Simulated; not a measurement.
## Electronic structure of Cd₁₅GaTe₁₆ (cell with a defect) in real space

The calculation's input:

```
crystal:
  lattice:
    - [6.620040484, 6.620040484, -6.620040484]
    - [-6.620040484, -6.620040484, -6.620040484]
    - [-6.620040484, 6.620040484, 6.620040484]
  atoms:
    - { symbol: Ga, position: [0.25, 0.75, 0.0], spin: 0.2 }
    - { symbol: Cd, position: [0.5, 0.5, 0.0] }
    - { symbol: Cd, position: [0.75, 0.25, 0.0] }
    - { symbol: Cd, position: [0.75, 0.75, 0.5] }
    - { symbol: Cd, position: [0.0, 0.75, 0.25] }
    - { symbol: Cd, position: [0.25, 0.5, 0.25] }
    - { symbol: Cd, position: [0.5, 0.25, 0.25] }
    - { symbol: Cd, position: [0.75, 0.0, 0.25] }
    - { symbol: Cd, position: [0.0, 0.0, 0.0] }
    - { symbol: Cd, position: [0.5, 0.75, 0.75] }
    - { symbol: Cd, position: [0.75, 0.5, 0.75] }
    - { symbol: Cd, position: [0.0, 0.5, 0.5] }
    - { symbol: Cd, position: [0.25, 0.25, 0.5] }
    - { symbol: Cd, position: [0.5, 0.0, 0.5] }
    - { symbol: Cd, position: [0.0, 0.25, 0.75] }
    - { symbol: Cd, position: [0.25, 0.0, 0.75] }
    - { symbol: Te, position: [0.25, 0.5, 0.0], spin: 0.2 }
    - { symbol: Te, position: [0.5, 0.25, 0.0] }
    - { symbol: Te, position: [0.75, 0.0, 0.0] }
    - { symbol: Te, position: [0.75, 0.5, 0.5] }
    - { symbol: Te, position: [0.0, 0.5, 0.25] }
    - { symbol: Te, position: [0.25, 0.25, 0.25] }
    - { symbol: Te, position: [0.5, 0.0, 0.25], spin: 0.2 }
    - { symbol: Te, position: [0.75, 0.75, 0.25] }
    - { symbol: Te, position: [0.0, 0.75, 0.0], spin: 0.2 }
    - { symbol: Te, position: [0.5, 0.5, 0.75] }
    - { symbol: Te, position: [0.75, 0.25, 0.75] }
    - { symbol: Te, position: [0.0, 0.25, 0.5] }
    - { symbol: Te, position: [0.25, 0.0, 0.5] }
    - { symbol: Te, position: [0.5, 0.75, 0.5] }
    - { symbol: Te, position: [0.0, 0.0, 0.75] }
    - { symbol: Te, position: [0.25, 0.75, 0.75], spin: 0.2 }
  host:
    lattice:
      - [0.0, 3.310020242, 3.310020242]
      - [3.310020242, 0.0, 3.310020242]
      - [3.310020242, 3.310020242, 0.0]
    atoms:
      - { symbol: Cd, position: [0.0, 0.0, 0.0] }
      - { symbol: Te, position: [0.25, 0.25, 0.25] }
basis:
  ecutwfc: 420
  xc_grid: 2
kpoints:
  mp_grid: { grid: [2, 2, 2], shift: [0.5, 0.5, 0.5] }
hamiltonian:
  xc: pbe
scf:
  occupations: { method: gaussian, width: 0.02 }
  lower_state_search: "off"
output:
  forces: true
  stress: false
  eigenvalues: true
  populations: true
  charged_corrections:
    defect_position: [0.25, 0.75, 0.0]
    epsilon: [[12.6122, 0.0, 0.0], [0.0, 12.6122, 0.0], [0.0, 0.0, 12.6122]]
  write_density: true
  write_potential: true
  elf: true
  volumetric_format: npy
magnetization:
  spin_polarized: true
relax:
  adjacent_minimum: "off"
  f_tol: 0.03
  max_steps: 40
```

Run with:

```sh
dft run input.yaml --threads 8 --pin off --max-ram 16384MiB --backend cpu --events-out ev --progress --plain --runs-dir out
```

The fields are those of the run's last geometry, not of the input's.

Spin-polarised.

Theory: DFT PBE, scalar-relativistic, plane waves, PAW.

Core electrons are frozen (PAW), and the valence fields are smoothed inside the atomic spheres.

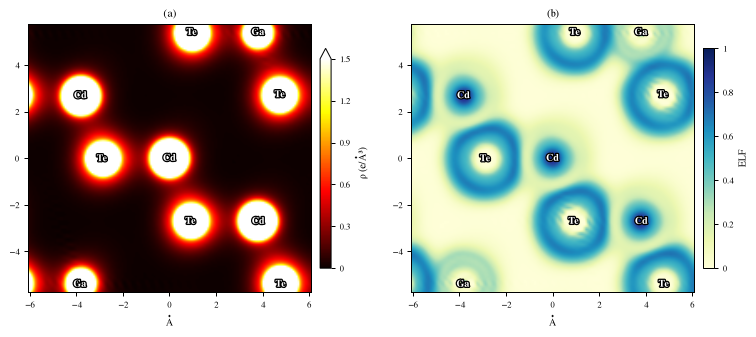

Figure 1. (a) valence pseudo-density; (b) electron localisation function on the (010) plane of the calculation cell.

### Interpret the plot.

- The section cuts through Ga, Cd and Te sites.
- Ga–Te (2.84 Å): the density is about 0.31 e/Å³ at the midpoint; the ELF peaks at about 0.65 in the valence shell of Te, 1.3 Å from its nucleus, and is about 0.65 at the midpoint.
- Cd–Te (2.86 Å): ρ at the midpoint is about 0.32 e/Å³; the ELF is about 0.50 at the midpoint and 0.15 at its lowest between the atoms.
- The density dies away to nearly zero in the voids.
- The features right at Ga and Cd lie inside the PAW spheres, where the map follows smoothed inner orbitals and isn't to be read closely.

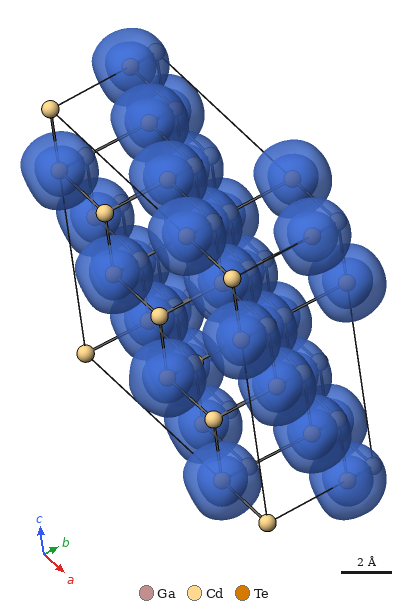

Figure 2. Isosurface of the ELF at 0.55 (blue), seen slightly off an axis. Core shells and regions of very low density are left out. Sticks mark near contacts.

### What do the ELF domains correspond to?

The ELF exceeds this value in four regions on Te in which the atom's valence shell and bonds are merged and twelve regions wrapped around Te (the valence shell of each), counted in one cell of 32 atoms. Regions shared between cells count once.

### Does the calculation give a band gap?

It has no gap at the Fermi level at this level of theory.

Run time: the PBE relaxation behind this (32 atoms in its input) took 2.2 min of wall time on 8 threads of Arm Neoverse V1, with a peak memory of 6.9 GiB. The machine was shared, so the time is rough. The program was a development build.
